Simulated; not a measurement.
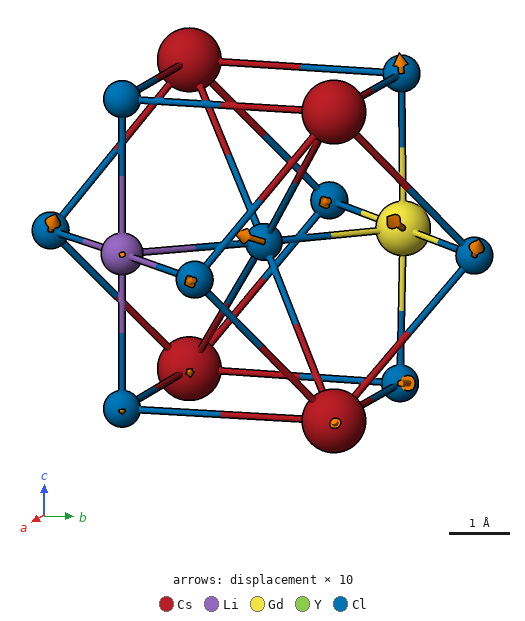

A relaxation of a defect cell of composition Cs$_{4}$Li$_{2}$GdYCl$_{12}$. The starting structure is drawn; orange arrows show the displacements, magnified 10 times.

Style: ball-and-stick. Shown: the atoms within 4.2 Å of the atom that moves most (axes of the cell of the calculation), slightly off an axis.

Atoms near the defect were shaken at random by about 0.03 Å in each direction, so part of the fall in energy undoes that.

Method: DFT PBE+U, scalar-relativistic, plane waves, PAW. Set-up: plane-wave cutoff 420 eV; k-point mesh 2 × 2 × 2; occupations gaussian; smearing width 0.02 eV; mesh shifted by (0.5, 0.5, 0.5); U Gd 6.0 eV; collinear spin; atoms relaxed in a fixed cell; force threshold 0.03 eV/Å; at most 40 steps.

Describe the change and its energy.

The largest move is that of a Cl atom, 0.064 Å along [3 −3 1]. By element the largest moves are Cl 0.064 Å, Gd 0.057 Å, Cs 0.024 Å, Li 0.008 Å, Y 0.006 Å. The lattice vectors keep their values. Some distances before and after: Cl–Li 2.699 → 2.635 Å, Cl–Gd 2.632 → 2.678 Å, Cl–Cs 3.811 → 3.771 Å, Cl–Cs 3.700 → 3.740 Å. Over 3 geometry steps the energy falls by 56.4 meV per cell of the calculation. The largest force component goes from 0.62 to 0.012 eV/Å. Cost: 94 s on 8 threads of Intel(R) Xeon(R) Processor @ 2.70GHz (shared host), peak memory 2.5 GiB.

Limits of the set-up: the periodic images lie only 7.5 Å apart, so the values are limited by the cell's size.
